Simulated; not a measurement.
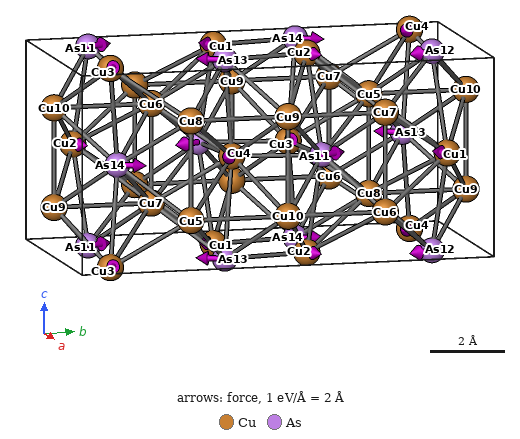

Starting geometry of a crystal of Cu5As2 (built on the database_72 type) with the computed forces as purple arrows. A ball-and-stick model of the conventional cell (2 times the calculation's cell), seen slightly off an axis. Lengths and directions refer to the drawn axes.

Case: structure reported for this formula (Ibam, No. 72).

The calculation used DFT PBE, scalar-relativistic, plane waves, PAW. (plane-wave cutoff 420 eV; k-point mesh 10 × 10 × 10; occupations gaussian; smearing width 0.1 eV; no spin polarisation; cell and atoms relaxed; force threshold 0.01 eV/Å; at most 80 steps)

Q: Is this structure relaxed? If not, where do the atoms go?

A: It isn't relaxed: the largest force vector, on As atoms, is 0.41 eV/Å. The final displacements follow the starting forces only in part (cosine between the two patterns 0.54). The largest moves relative to the cell, 0.26 Å, are those of Cu1, Cu2, Cu3 and Cu4. Cu1 goes along [−2 −1 0]. Largest moves by element: Cu 0.26 Å, As 0.11 Å. The volume changes by +2.5 %, with a 5.977 → 6.003 Å (+0.4 %), b 11.577 → 11.594 Å (+0.1 %), c 5.491 → 5.594 Å (+1.9 %). Near-neighbour distances that change, for instance: Cu1–Cu5 2.952 → 2.699 Å, Cu1–As14 2.459 → 2.585 Å, Cu5–Cu10 2.732 → 2.657 Å, Cu10–As11 2.491 → 2.562 Å. The space group stays Ibam (No. 72). Over 5 accepted moves (6 points after the start) the energy falls by 16.3 meV per atom. The largest force component goes from 0.37 to 0.0038 eV/Å. The pressure goes from 3.98 to −0.01 GPa. At 1 point the geometry stayed and the basis and grid were re-selected for the new cell (energy shift of 0.2 meV per atom at most each time).

Cost: the PBE cell relaxation behind this (14 atoms in its input) needed 13 min of wall time on 4 threads of Intel Xeon Platinum 8259CL (Skylake/Cascade Lake), with a peak memory of 3.5 GiB. The command was `dft run input.yaml --threads 4 --pin off --max-ram 10240MiB --backend cpu --events-out ev --progress --plain --runs-dir out`. The host was shared, and the program was a development build.
